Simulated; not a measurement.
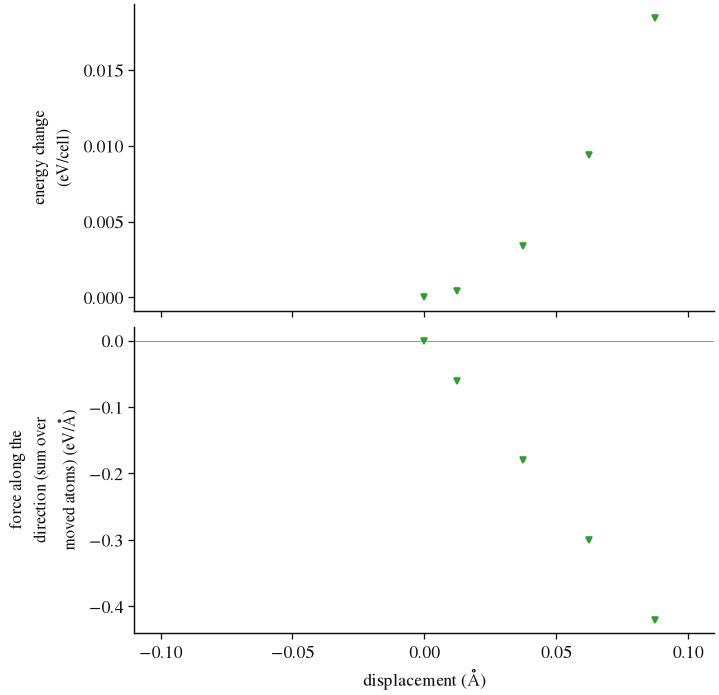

The picture above shows the energy change and force along the direction (sum over moved atoms) against displacement for ZnCu, space group Pm-3m (No. 221).

Starting cell:
```xyz
2
Lattice="2.9450 0.0000 0.0000 0.0000 2.9450 0.0000 0.0000 0.0000 2.9450" Properties=species:S:1:pos:R:3 pbc="T T T"
Zn    1.4725    1.4725    1.4725
Cu    0.0000    0.0000    0.0000
```

Method: all atoms of one element of a crystal moved along a line, all else fixed, by plane-wave density functional theory with PAW datasets, free energies less that of the undisturbed cell; scalar-relativistic. Level: PBE, no spin polarisation.

| setting | value |
| --- | --- |
| wave cutoff | 420 eV |
| k mesh | 16×16×16 |
| occupations | Gaussian |
| smearing width | 0.15 eV |
| k shift | (0, 0, 0) (mesh steps) |
| start | as given |
| moved element | Zn |
| direction | (−1, 0, 0) (Cartesian unit vector) |

The points at displacement −0.075, −0.025, 0.05 and 0.1 follow from computed ones by symmetry.

The points at displacement −0.1000 Å, −0.0750 Å, −0.0500 Å, −0.0250 Å, 0.0250 Å, 0.0500 Å, 0.0750 Å and 0.1000 Å are left out of the plot. What values does the calculation give there?

```tsv
displacement (Å)	energy change (eV/cell)	force along the direction (sum over moved atoms) (eV/Å)
-0.1000	0.0240	0.4794
-0.0750	0.0135	0.3600
-0.0500	0.0060	0.2402
-0.0250	0.0015	0.1202
0.0250	0.0015	-0.1202
0.0500	0.0060	-0.2402
0.0750	0.0135	-0.3600
0.1000	0.0240	-0.4794
```

Limits of the calculation: reference crystal is not relaxed.

Timing: 9 of the runs behind this (PBE single point; inputs of 2 atoms) took 5 to 42 s of wall time each (median 27 s), on one thread of Arm Neoverse N1 or Arm Neoverse V1. Launch command: `dft run input.yaml --threads 1 --pin off --max-ram 2560MiB --backend cpu --events-out ev --progress --plain --runs-dir out`. The hosts were shared, so the times are rough. The program was a development build.
